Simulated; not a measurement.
```cif
data_structure
_symmetry_space_group_name_H-M 'P 1'
_symmetry_Int_Tables_number 1
_cell_length_a 3.7324
_cell_length_b 3.7324
_cell_length_c 3.7324
_cell_angle_alpha 90.000
_cell_angle_beta 90.000
_cell_angle_gamma 90.000
_cell_volume 52.00
loop_
_atom_site_label
_atom_site_type_symbol
_atom_site_fract_x
_atom_site_fract_y
_atom_site_fract_z
_atom_site_occupancy
Ti1 Ti 0.00000 0.00000 0.00000 1
Al1 Al 0.50000 0.50000 0.00000 1
Al2 Al 0.50000 0.00000 0.50000 1
Al3 Al 0.00000 0.50000 0.50000 1
```

Space group Pm-3m; a cell that goes back to a database of computed crystals (as listed there, or changed since), not necessarily the ambient phase; computed pressure about 22 GPa in this cell; computed without spin polarisation.

Theory: DFT LDA, scalar-relativistic, plane waves, PAW.

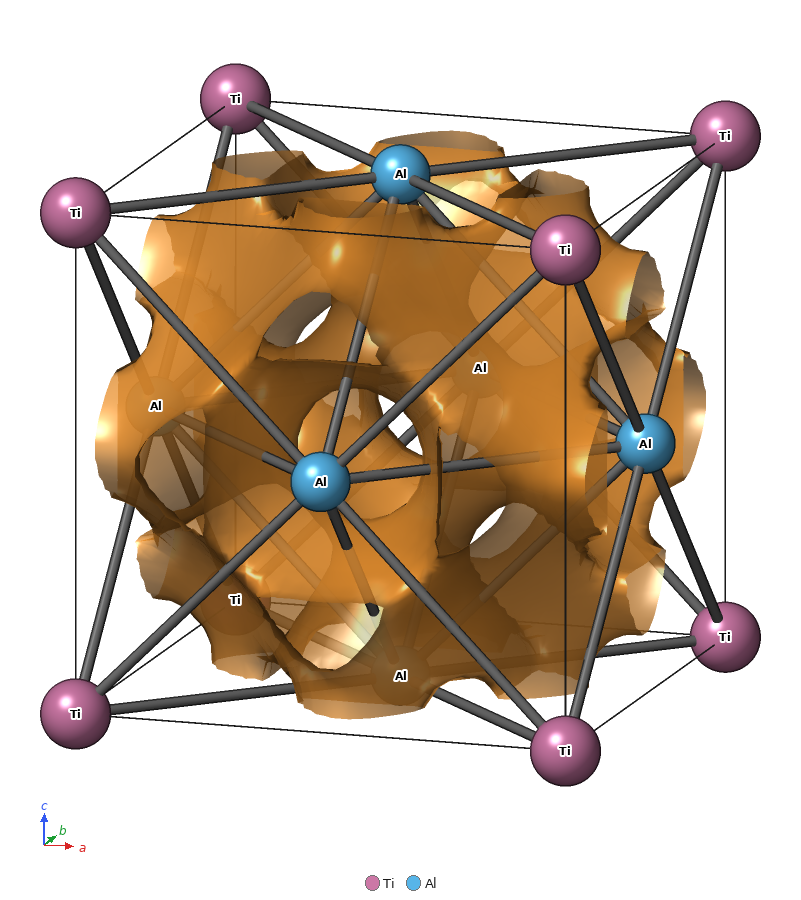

TiAl3. Isosurface of the electron localisation function at 0.55 (orange), seen slightly off an axis. Core shells and regions of very low density are left out. Sticks mark near contacts.

In a PAW calculation such maps are meaningful between the atoms, not at the nuclei.

Identify the bonds, lone pairs and shells in this picture.

Answer. The ELF exceeds this value in one network that runs through the whole crystal, counted in one cell of 4 atoms. Regions shared between cells count once. Profiles from the grid: Ti–Al (2.64 Å): the ELF is about 0.30 at the midpoint. Al–Al (2.64 Å): the ELF peaks at about 0.70 between the atoms.

The LDA cell relaxation behind this (4 atoms in its input) needed 75 s on one thread of Intel Xeon at 2.5 GHz (Skylake/Cascade Lake), with a peak memory of 0.41 GiB. Command: `dft run input.yaml --threads 1 --pin off --max-ram 3072MiB --backend cpu --events-out ev --progress --plain --runs-dir out`. The host was shared, and the program was a development build.
